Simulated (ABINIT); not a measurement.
# Run report: Sn, positron calculation (part 2 of 2)

The same run, continued: Sn (Fd-3m, 2 atoms in the cell); Kohn-Sham DFT of a periodic cell, LDA, JTH PAW LDA v2.0, no spin polarisation (ABINIT 10.8.3); cutoff 272.11 eV, 5×5×5 k-mesh, Gaussian smearing of 0.2 eV. The structure derives from an entry of the Crystallography Open Database.

Geometry of the input (Å; fractional positions):
```
0.0000  3.2333  3.2333
3.2333  0.0000  3.2333
3.2333  3.2333  0.0000
Sn 0.7500  0.7500  0.7500
Sn 0.5000  0.5000  0.5000
```

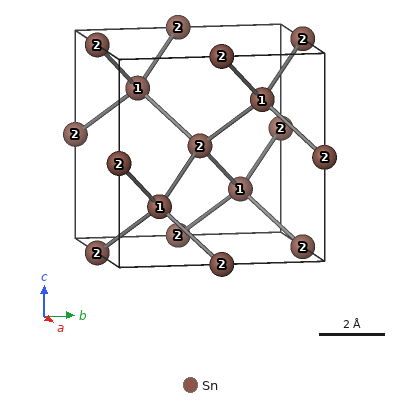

Figure 1. The structure as given in the input (ball-and-stick view of the cell 4 times as large as that of the calculation, set on its symmetry axes, seen slightly off an axis; atoms are numbered from 1 in the order of the input).

## Output, continued
```
 cartesian forces (hartree/bohr) at end:
    1     -0.00000000000000    -0.00000000000000    -0.00000000000000
    2     -0.00000000000000    -0.00000000000000    -0.00000000000000
 frms,max,avg= 0.0000000E+00 0.0000000E+00   0.000E+00  0.000E+00  0.000E+00 h/b

 cartesian forces (eV/Angstrom) at end:
    1     -0.00000000000000    -0.00000000000000    -0.00000000000000
    2     -0.00000000000000    -0.00000000000000    -0.00000000000000
 frms,max,avg= 0.0000000E+00 0.0000000E+00   0.000E+00  0.000E+00  0.000E+00 e/A
 length scales=  8.641032055971  8.641032055971  8.641032055971 bohr
              =  4.572637239600  4.572637239600  4.572637239600 angstroms
 Fermi (or HOMO) energy (hartree) =   0.15321   Average Vxc (hartree)=  -0.33601
 Eigenvalues (hartree) for nkpt=  10  k points:
 kpt#   1, nband= 18, wtk=  0.00800, kpt=  0.0000  0.0000  0.0000 (reduced coord)
  -0.64530   -0.64530   -0.64530   -0.64152   -0.64152   -0.63069   -0.63069   -0.62818
  -0.62818   -0.62818   -0.23578    0.12976    0.16156    0.16156    0.16156    0.23720
   0.23720    0.23720
      occupation numbers for kpt#   1
   2.00000    2.00000    2.00000    2.00000    2.00000    2.00000    2.00000    2.00000
   2.00000    2.00000    2.00000    1.99999    0.10815    0.10815    0.10815    0.00000
   0.00000    0.00000
 prteigrs : prtvol=0 or 1, do not print more k-points.

--- !EnergyTerms
iteration_state     : {dtset: 1, }
comment             : Components of total free energy in Hartree
kinetic             :  2.38311549955173E+01
hartree             :  5.75872409667401E+01
xc                  : -1.36855172764433E+01
Ewald energy        : -8.63984897435207E+01
psp_core            :  3.02813718219405E+00
local_psp           : -1.55662165420302E+02
PAW spherical_terms :  3.16841827795930E+01
internal            : -1.39615456516221E+02
'-kT*entropy'       : -2.59174411915391E-04
total_energy        : -1.39615715690633E+02
total_energy_eV     : -3.79913716566689E+03
...

--- !EnergyTermsDC
iteration_state     : {dtset: 1, }
comment             : '"Double-counting" decomposition of free energy'
band_energy         : -1.28480840218431E+01
Ewald energy        : -8.63984897435207E+01
psp_core            :  3.02813718219405E+00
xc_dc               : -6.20016629984123E+01
PAW spherical_terms :  1.86046503741048E+01
internal            : -1.39615449207477E+02
'-kT*entropy'       : -2.59174411915391E-04
total_energy_dc     : -1.39615708381889E+02
total_energy_dc_eV  : -3.79913696678583E+03
...

--- !EnergyTermsWithPAWCore
iteration_state     : {dtset: 1, }
comment             : 'Components of total free energy, including PAW core contributions'
Total energy        : -1.23439321699940E+04
Total energy DC     : -1.23439321626852E+04
Total energy (eV)   : -3.35895506071897E+05
Total energy DC (eV): -3.35895505873015E+05
...

 Cartesian components of stress tensor (hartree/bohr^3)
  sigma(1 1)=  1.80606158E-03  sigma(3 2)=  0.00000000E+00
  sigma(2 2)=  1.80606158E-03  sigma(3 1)=  0.00000000E+00
  sigma(3 3)=  1.80606158E-03  sigma(2 1)=  0.00000000E+00

-Cartesian components of stress tensor (GPa)         [Pressure= -5.3136E+01 GPa]
- sigma(1 1)=  5.31361661E+01  sigma(3 2)=  0.00000000E+00
- sigma(2 2)=  5.31361661E+01  sigma(3 1)=  0.00000000E+00
- sigma(3 3)=  5.31361661E+01  sigma(2 1)=  0.00000000E+00

================================================================================
== DATASET  2 ==================================================================

--- !DatasetInfo
iteration_state: {dtset: 2, }
dimensions: {natom: 2, nkpt: 1, mband: 1, nsppol: 1, nspinor: 1, nspden: 1, mpw: 351, }
cutoff_energies: {ecut:  10.0, pawecutdg:  20.0, }
electrons: {nelect:   1.00000000E+00, charge:   0.00000000E+00, occopt:   2.00000000E+00, tsmear:   1.00000000E-02, }
meta: {optdriver: 0, ionmov: 0, optcell: 0, iscf: 17, paral_kgb: 0, }
...

 mkfilename : getden/=0, take file _DEN from output of DATASET   1.

 Exchange-correlation functional for the present dataset will be:
  LDA: Perdew-Wang 92 LSD fit to Ceperley-Alder data - ixc=7
  J.P.Perdew and Y.Wang, PRB 45, 13244 (1992)

 Real(R)+Recip(G) space primitive vectors, cartesian coordinates (Bohr,Bohr^-1):
 R(1)=  0.0000000  6.1101324  6.1101324  G(1)= -0.0818313  0.0818313  0.0818313
 R(2)=  6.1101324  0.0000000  6.1101324  G(2)=  0.0818313 -0.0818313  0.0818313
 R(3)=  6.1101324  6.1101324  0.0000000  G(3)=  0.0818313  0.0818313 -0.0818313
 Unit cell volume ucvol=  4.5622791E+02 bohr^3
 Angles (23,13,12)=  6.00000000E+01  6.00000000E+01  6.00000000E+01 degrees

 Coarse grid specifications (used for wave-functions):

 getcut: wavevector=  0.0000  0.0000  0.0000  ngfft=  27  27  27
         ecut(hartree)=     10.000   => boxcut(ratio)=   2.11682

 Fine grid specifications (used for densities):

 getcut: wavevector=  0.0000  0.0000  0.0000  ngfft=  36  36  36
         ecut(hartree)=     20.000   => boxcut(ratio)=   2.06946

--- Pseudopotential description ------------------------------------------------
- pspini: atom type   1  psp file is ./Sn.LDA_PW-JTH.xml
 Pseudopotential format is: paw10
 basis_size (lnmax)=  6 (lmn_size= 18), orbitals=   0   0   1   1   2   2
 Spheres core radius: rc_sph= 2.51086398
 Shapefunction is BESSEL type: shapef(r,l)=aa(1,l)*jl(q(1,l)*r)+aa(2,l)*jl(q(2,l)*r)
 Radius for shape functions =  1.40702157
 Compensation charge density is not taken into account in XC energy/potential

--------------------------------------------------------------------------------

================================================================================

--- !BeginCycle
iteration_state: {dtset: 2, }
solver: {iscf: 17, nstep: 80, nline: 4, wfoptalg: 10, }
tolerances: {toldfe: 1.00E-09, }
...

     iter   Etot(hartree)      deltaE(h)  residm     nres2
 ETOT  1  -139.95286302195    -1.400E+02 6.751E+00 5.584E-02
 ETOT  2  -140.04327362962    -9.041E-02 7.985E-03 5.772E-02
 ETOT  3  -140.04384228668    -5.687E-04 9.062E-04 4.099E-02
 ETOT  4  -140.04393899834    -9.671E-05 1.032E-04 1.755E-04
 ETOT  5  -140.04395567857    -1.668E-05 2.754E-05 2.241E-04
 ETOT  6  -140.04395903062    -3.352E-06 4.843E-06 2.631E-06
 ETOT  7  -140.04395992928    -8.987E-07 1.360E-06 5.022E-07
 ETOT  8  -140.04396013383    -2.045E-07 2.556E-07 1.103E-07
 ETOT  9  -140.04396018049    -4.666E-08 7.076E-08 1.720E-09
 ETOT 10  -140.04396019115    -1.066E-08 1.378E-08 5.042E-09
 ETOT 11  -140.04396019359    -2.441E-09 3.727E-09 4.701E-10
 ETOT 12  -140.04396019415    -5.594E-10 7.499E-10 5.647E-10
 ETOT 13  -140.04396019428    -1.284E-10 1.967E-10 1.867E-10

 At SCF step   13, etot is converged :
  for the second time, diff in etot=  1.284E-10 < toldfe=  1.000E-09

--- !ResultsGS
iteration_state: {dtset: 2, }
comment   : Summary of ground state results
lattice_vectors:
- [  0.0000000,   6.1101324,   6.1101324, ]
- [  6.1101324,   0.0000000,   6.1101324, ]
- [  6.1101324,   6.1101324,   0.0000000, ]
lattice_lengths: [   8.64103,    8.64103,    8.64103, ]
lattice_angles: [ 60.000,  60.000,  60.000, ] # degrees, (23, 13, 12)
lattice_volume:   4.5622791E+02
convergence: {deltae: -1.284E-10, res2:  1.867E-10, residm:  1.967E-10, diffor:  0.000E+00, }
etotal    :  -1.40043960E+02
entropy   :   0.00000000E+00
fermie    :  -4.28251812E-01
cartesian_stress_tensor: null
pressure_GPa: null
xred      :
- [  7.5000E-01,   7.5000E-01,   7.5000E-01, Sn]
- [  5.0000E-01,   5.0000E-01,   5.0000E-01, Sn]
cartesian_forces: null
force_length_stats: {min: null, max: null, mean: null, }
...

 Integrated electronic density in atomic spheres:
 ------------------------------------------------
 Atom  Sphere_radius  Integrated_density
    1        2.51086          0.03262733
    2        2.51086          0.03262733

--------------------------------------------------------------------------------
 Results for electron-positron annihilation:

 # Zero-positron density limit of Arponen and Pajanne fitted by Sterne & Kaiser
   Ref.: P.A. Sterne and J.H. Kaiser, Phys. Rev. B 43, 13892 (1991)
 # Enhancement factor of Sterne & Kaiser
   Ref.: P.A. Sterne and J.H. Kaiser, Phys. Rev. B 43, 13892 (1991)

 Positron lifetime                         (ps)   =  2.72553826E+02
 Positron lifetime with IPM for core elec. (ps)   =  2.72313673E+02
 Annihilation rate                         (ns-1) =  3.66900005E+00
 Annihilation rate with IPM for core elec. (ns-1) =  3.67223573E+00

 Annihilation rate core/valence decomposition:
   Core    contribution to ann.rate          (ns-1) =  4.62718426E-02
   Valence contribution to ann.rate          (ns-1) =  3.62272821E+00
   Core    contribution to ann.rate with IPM (ns-1) =  3.95724921E-02
   Valence contribution to ann.rate with IPM (ns-1) =  3.63266324E+00

 Annihilation rate PAW decomposition:
   Plane-wave contribution to ann.rate          (ns-1) =  3.65247515E+00
   Plane-wave valence contribution to ann.rate  (ns-1) =  3.58836918E+00
   On-site core contribution to ann.rate        (ns-1) = -1.78341250E-02
   On-site valence contribution to ann.rate     (ns-1) =  3.43590271E-02
   Plane-wave contribution to ann.rate with IPM (ns-1) =  3.63045430E+00
   Plane-wave core contrb. to ann.rate with IPM (ns-1) =  3.07872297E-02

      (*) IPM=Independent particle Model

================================================================================

 ----iterations are completed or convergence reached----

 Mean square residual over all n,k,spin=   19.674E-11; max=  19.674E-11
 reduced coordinates (array xred) for    2 atoms
       0.750000000000      0.750000000000      0.750000000000
       0.500000000000      0.500000000000      0.500000000000
 rms dE/dt=  0.0000E+00; max dE/dt=  0.0000E+00; dE/dt below (all hartree)
    1       0.000000000000      0.000000000000      0.000000000000
    2       0.000000000000      0.000000000000      0.000000000000

 cartesian coordinates (angstrom) at end:
    1      4.85001420013321     4.85001420013321     4.85001420013321
    2      3.23334280008881     3.23334280008881     3.23334280008881
 length scales=  8.641032055971  8.641032055971  8.641032055971 bohr
              =  4.572637239600  4.572637239600  4.572637239600 angstroms
 Fermi (or HOMO) energy (hartree) =  -0.42825   Average Vxc (hartree)=  -0.31275
 Eigenvalues (hartree) for nkpt=   1  k points:
 kpt#   1, nband=  1, wtk=  1.00000, kpt=  0.0000  0.0000  0.0000 (reduced coord)
  -0.42825

--- !EnergyTerms
iteration_state     : {dtset: 2, }
comment             : Components of total free energy in Hartree
kinetic             :  6.23392143848471E-02
local_psp           : -1.11291270841463E+00
PAW spherical_terms :  1.48504871828447E-02
positronic          : -1.03572300684694E+00
electronic          : -1.39615708381889E+02
electron_positron_interaction:  6.07465416515671E-01
total_energy        : -1.40043965972220E+02
total_energy_eV     : -3.81079044948911E+03
...

--- !EnergyTermsDC
iteration_state     : {dtset: 2, }
comment             : '"Double-counting" decomposition of free energy'
band_energy         : -4.28251812391457E-01
PAW spherical_terms :  0.00000000000000E+00
electron_positron_dc: -6.07465416516995E-01
positronic          : -1.03571722890844E+00
electronic          : -1.39615708381889E+02
electron_positron_interaction:  6.07465416515671E-01
total_energy_dc     : -1.40043960194282E+02
total_energy_dc_eV  : -3.81079029226339E+03
...

== END DATASET(S) ==============================================================
================================================================================

 -outvars: echo values of variables after computation  --------
            acell      8.6410320560E+00  8.6410320560E+00  8.6410320560E+00 Bohr
           etotal1    -1.3961570838E+02
           etotal2    -1.4004396019E+02
            fcart1    -0.0000000000E+00 -0.0000000000E+00 -0.0000000000E+00
                      -0.0000000000E+00 -0.0000000000E+00 -0.0000000000E+00
            fcart2     9.9999999999E+99  9.9999999999E+99  9.9999999999E+99
                       9.9999999999E+99  9.9999999999E+99  9.9999999999E+99
            rprim      0.0000000000E+00  7.0710678120E-01  7.0710678120E-01
                       7.0710678120E-01  0.0000000000E+00  7.0710678120E-01
                       7.0710678120E-01  7.0710678120E-01  0.0000000000E+00
           strten1     1.8060615779E-03  1.8060615779E-03  1.8060615779E-03
                       0.0000000000E+00  0.0000000000E+00  0.0000000000E+00
           strten2     9.9999999999E+99  9.9999999999E+99  9.9999999999E+99
                       9.9999999999E+99  9.9999999999E+99  9.9999999999E+99
           xangst      4.8500142001E+00  4.8500142001E+00  4.8500142001E+00
                       3.2333428001E+00  3.2333428001E+00  3.2333428001E+00
             xred      7.5000000000E-01  7.5000000000E-01  7.5000000000E-01
                       5.0000000000E-01  5.0000000000E-01  5.0000000000E-01
 Calculation completed.
```

## Key numbers

| quantity | value |
| --- | --- |
| outcome | converged |
| space group (tolerance 0.01 Å) | Fd-3m (227) |
| electrons treated | 28 |
| free energy | −3799.1370 eV |
| positron lifetime (one of the program's estimates) | 272.6 ps |
| Fermi energy | 4.169 eV |
| gap on the k-point mesh | none (metallic) |
| pressure | −53.14 GPa |
| largest force (length of the vector) | under 0.001 eV/Å |
| hardware | 1 thread of Arm Neoverse V1, 24 GiB of memory available, shared host |

Points of doubt noted for this run: PAW basis incomplete for positron. The cell is under a tension of 53 GPa at this level, so it is not at its volume of zero pressure.
